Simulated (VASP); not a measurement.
**Se: geometry relaxation (part 2 of 2)**

Se (Im-3m, 1 atom in the cell); Kohn-Sham DFT of a periodic cell, PBEsol, VASP PAW PBE potentials, recommended, no spin polarisation (VASP 6.6.1); cutoff 600 eV, 20×20×20 k-mesh, Gaussian smearing of 0.1 eV. The structure derives from a Materials Project entry.

Geometry of the input (Å; fractional positions):
```
-1.4143  1.4143  1.4143
1.4143  -1.4143  1.4143
1.4143  1.4143  -1.4143
Se 0.0000  0.0000  0.0000
```

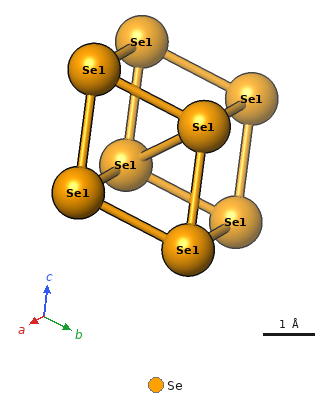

*The geometry at step 1 of the log (ball-and-stick view of the cell of the calculation, seen slightly off an axis; atoms are numbered from 1 in the order of the input).*

Parts of OUTCAR, continued:
```
   LRPA    =     F    only Hartree local field effects (RPA)
 conjugate gradient relaxation of ions
 non-spin polarized calculation
 RMM-DIIS sequential band-by-band and
 Gauss-broadening in eV      SIGMA  =   0.10
  energy-cutoff  :      600.00
  volume of cell :       11.32
 maximum number of plane-waves:       394
   NGX =  9   NGY =  9   NGZ =  9

--------------------------------------- Ionic step        1  -------------------------------------------

 number of electron       6.0000001 magnetization

 Free energy of the ion-electron system (eV)
  ---------------------------------------------------
  ext. energy  EPLUGINS =         0.00000000
  ---------------------------------------------------
  free energy    TOTEN  =        -1.08718674 eV

  energy without entropy =       -1.08480803  energy(sigma->0) =       -1.08599739

------------------------ aborting loop because EDIFF is reached ----------------------------------------

  FORCE on cell =-STRESS in cart. coord.  units (eV):
  Direction    XX          YY          ZZ          XY          YZ          ZX
  --------------------------------------------------------------------------------------
  -------------------------------------------------------------------------------------
  Total       10.5399022     10.5399022     10.5399022      0.0000000     -0.0000000      0.0000000
  in kB     1492.3360550   1492.3360550   1492.3360550      0.0000000     -0.0000000      0.0000000
  external PRESSURE =      12.3360550 kB  Pullay stress =    1480.0000000 kB

 VOLUME and BASIS-vectors are now :
 -----------------------------------------------------------------------------
  energy-cutoff  :      600.00
  volume of cell :       11.32
      direct lattice vectors                 reciprocal lattice vectors
    -1.414295566  1.414295566  1.414295566     0.000000000  0.353532891  0.353532891
     1.414295566 -1.414295566  1.414295566     0.353532891  0.000000000  0.353532891
     1.414295566  1.414295566 -1.414295566     0.353532891  0.353532891  0.000000000

 POSITION                                       TOTAL-FORCE (eV/Angst)
 -----------------------------------------------------------------------------------
      0.00000      0.00000      0.00000        -0.000000     -0.000000      0.000000
 -----------------------------------------------------------------------------------
    total drift:                               -0.000000      0.000000      0.000000

  FREE ENERGIE OF THE ION-ELECTRON SYSTEM (eV)
  ---------------------------------------------------
  free  energy   TOTEN  =        -1.0871867390 eV

  energy  without entropy=       -1.0848080311  energy(sigma->0) =       -1.08599739

  enthalpy is  TOTEN    =         9.3655897393 eV   P V=       10.4527764783

--------------------------------------- Ionic step        2  -------------------------------------------

 number of electron       6.0000000 magnetization

------------------------ aborting loop because EDIFF is reached ----------------------------------------

  FORCE on cell =-STRESS in cart. coord.  units (eV):
  Direction    XX          YY          ZZ          XY          YZ          ZX
  --------------------------------------------------------------------------------------
  -------------------------------------------------------------------------------------
  Total       10.1360781     10.1360781     10.1360781     -0.0000000     -0.0000000      0.0000000
  in kB     1417.2133416   1417.2133416   1417.2133416     -0.0000000     -0.0000000      0.0000000
  external PRESSURE =     -62.7866584 kB  Pullay stress =    1480.0000000 kB

 VOLUME and BASIS-vectors are now :
 -----------------------------------------------------------------------------
  energy-cutoff  :      600.00
  volume of cell :       11.46
      direct lattice vectors                 reciprocal lattice vectors
    -1.420240097  1.420240097  1.420240097     0.000000000  0.352053150  0.352053150
     1.420240097 -1.420240097  1.420240097     0.352053150  0.000000000  0.352053150
     1.420240097  1.420240097 -1.420240097     0.352053150  0.352053150  0.000000000

 POSITION                                       TOTAL-FORCE (eV/Angst)
 -----------------------------------------------------------------------------------
      1.42024      1.42024     -1.42024         0.000000     -0.000000      0.000000
 -----------------------------------------------------------------------------------
    total drift:                                0.000000      0.000000     -0.000000

  FREE ENERGIE OF THE ION-ELECTRON SYSTEM (eV)
  ---------------------------------------------------
  free  energy   TOTEN  =        -1.2172464512 eV

  energy  without entropy=       -1.2147332263  energy(sigma->0) =       -1.21598984

  enthalpy is  TOTEN    =         9.3678893365 eV   P V=       10.5851357877

--------------------------------------- Ionic step        3  -------------------------------------------

 number of electron       6.0000001 magnetization

 Free energy of the ion-electron system (eV)
  ---------------------------------------------------
  ext. energy  EPLUGINS =         0.00000000
  ---------------------------------------------------
  free energy    TOTEN  =        -1.10842617 eV

  energy without entropy =       -1.10602872  energy(sigma->0) =       -1.10722745

 E-fermi :  14.7839     XC(G=0): -13.5067     alpha+bet :-18.9369

 val. band max:       14.7768987982   @ k =  -0.4500   0.4500   0.2000
 cond. band min:      14.7840392244   @ k =   0.3500   0.1500   0.0500
 fundamental gap:      0.0071404263
 Fermi energy:        14.7839471895

 k-point     1 :       0.0000    0.0000    0.0000
  band No.  band energies     occupation
      1      -8.8856      2.00000
      2      22.0973      0.00000
      3      22.0973      0.00000
      4      22.0973      0.00000
      5      28.7325      0.00000
      6      28.7325      0.00000
      7      28.7325      0.00000

 k-point     2 :       0.0500    0.0000    0.0000
  band No.  band energies     occupation
      1      -8.7926      2.00000
      2      21.3456      0.00000
      3      21.6870      0.00000
      4      22.0037      0.00000
      5      28.2050      0.00000
      6      28.5490      0.00000
      7      29.2981      0.00000

 k-point     3 :       0.1000    0.0000    0.0000
  band No.  band energies     occupation
      1      -8.5135      2.00000
      2      19.4713      0.00000
      3      20.7393      0.00000
      4      21.7304      0.00000
      5      27.1461      0.00000
      6      27.6632      0.00000
      7      30.7124      0.00000

 k-point     4 :       0.1500    0.0000    0.0000
  band No.  band energies     occupation
      1      -8.0487      2.00000
      2      17.0635      0.00000
      3      19.6330      0.00000
      4      21.3073      0.00000
      5      26.0337      0.00000
      6      26.5379      0.00000
      7      30.8021      0.00000

 k-point     5 :       0.2000    0.0000    0.0000
  band No.  band energies     occupation
      1      -7.3989      2.00000
      2      14.4774      1.99999
      3      18.5546      0.00000
      4      20.7893      0.00000
      5      25.0120      0.00000
      6      25.5222      0.00000
      7      30.9452      0.00000

 [... the levels of 18 k-points are left out ...]

 k-point    24 :       0.2500    0.1000    0.0000
  band No.  band energies     occupation
      1      -5.2757      2.00000
      2       9.5554      2.00000
      3      14.8342      0.47692
      4      18.3610      0.00000
      5      24.4369      0.00000
      6      26.4884      0.00000
      7      30.6498      0.00000

 [... further k-points ...]

------------------------ aborting loop because EDIFF is reached ----------------------------------------

  FORCE on cell =-STRESS in cart. coord.  units (eV):
  Direction    XX          YY          ZZ          XY          YZ          ZX
  --------------------------------------------------------------------------------------
  -------------------------------------------------------------------------------------
  Total       10.4740083     10.4740083     10.4740083     -0.0000000      0.0000000      0.0000000
  in kB     1480.0111876   1480.0111876   1480.0111876     -0.0000000      0.0000000      0.0000000
  external PRESSURE =       0.0111876 kB  Pullay stress =    1480.0000000 kB

 VOLUME and BASIS-vectors are now :
 -----------------------------------------------------------------------------
  energy-cutoff  :      600.00
  volume of cell :       11.34
      direct lattice vectors                 reciprocal lattice vectors
    -1.415248931  1.415248931  1.415248931     0.000000000  0.353294738  0.353294738
     1.415248931 -1.415248931  1.415248931     0.353294738  0.000000000  0.353294738
     1.415248931  1.415248931 -1.415248931     0.353294738  0.353294738  0.000000000

 POSITION                                       TOTAL-FORCE (eV/Angst)
 -----------------------------------------------------------------------------------
      0.00000     -0.00000      0.00000         0.000000      0.000000      0.000000
 -----------------------------------------------------------------------------------
    total drift:                                0.000000      0.000000      0.000000

  FREE ENERGIE OF THE ION-ELECTRON SYSTEM (eV)
  ---------------------------------------------------
  free  energy   TOTEN  =        -1.1084261705 eV

  energy  without entropy=       -1.1060287231  energy(sigma->0) =       -1.10722745

  enthalpy is  TOTEN    =         9.3655029670 eV   P V=       10.4739291376

 reached required accuracy - stopping structural energy minimisation
```

CONTCAR:
```
Se
   1.00000000000000
    -1.4152489314781089    1.4152489314781092    1.4152489314781092
     1.4152489314781089   -1.4152489314781092    1.4152489314781092
     1.4152489314781089    1.4152489314781092   -1.4152489314781092
  Se
     1
Direct
     0.0000000000000000    0.0000000000000000    0.0000000000000000

  0.00000000E+00  0.00000000E+00  0.00000000E+00
```

Trajectory as extended XYZ (Å, eV, eV/Å), 3 frames, from step=0 to step=2:
```
1
Lattice="-1.4143 1.4143 1.4143 1.4143 -1.4143 1.4143 1.4143 1.4143 -1.4143" Properties=species:S:1:pos:R:3:forces:R:3 step=0 energy=-1.08719
Se    0.0000    0.0000    0.0000    0.0000   0.0000   0.0000
1
Lattice="-1.4202 1.4202 1.4202 1.4202 -1.4202 1.4202 1.4202 1.4202 -1.4202" Properties=species:S:1:pos:R:3:forces:R:3 step=1 energy=-1.21725
Se    1.4202    1.4202   -1.4202    0.0000   0.0000   0.0000
1
Lattice="-1.4152 1.4152 1.4152 1.4152 -1.4152 1.4152 1.4152 1.4152 -1.4152" Properties=species:S:1:pos:R:3:forces:R:3 step=2 energy=-1.10843
Se    0.0000    0.0000    0.0000    0.0000   0.0000   0.0000
```

The PBEsol cell relaxation behind this took 27 s on one MPI rank of AMD EPYC 7R13 (Zen 3). The command was `mpirun -np 1 vasp_std > vasp.out`. The host was shared, so the time is rough.
